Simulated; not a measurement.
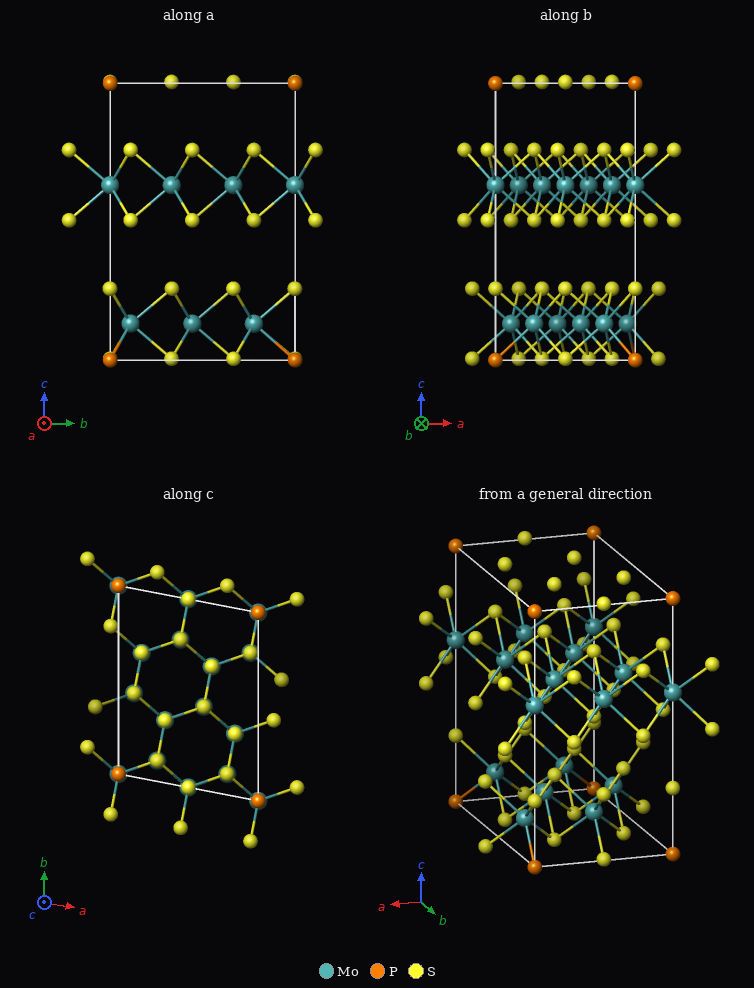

A ball-and-stick rendering, viewed along the a axis, along the b axis, along the c axis and from a general direction. The lines enclose the cell (the run's own, in a reduced setting); boundary atoms appear with their images. A few atoms beyond the faces are included.

The composition is Mo$_{12}$PS$_{23}$.

Q: Give the coordination environment of S.

A: Three Mo in a trigonal pyramidal arrangement.

Q: What is the topology of the bonding, in broad terms?

A: The bonds build MoS2 and Mo6PS11 layers parallel to (001).

Provenance: a structure as deposited in the Crystallography Open Database, repeated into a supercell with a point defect put in. The atoms were relaxed in a fixed cell with DFT, PBE, plane-wave PAW, scalar-relativistic.

Timing: a run of the calculation behind this (36 atoms in its input) needed 4.1 min of wall time on 4 threads of Arm Neoverse V1, with a peak memory of 3.6 GiB. The host was shared with other jobs. The program was a development build.
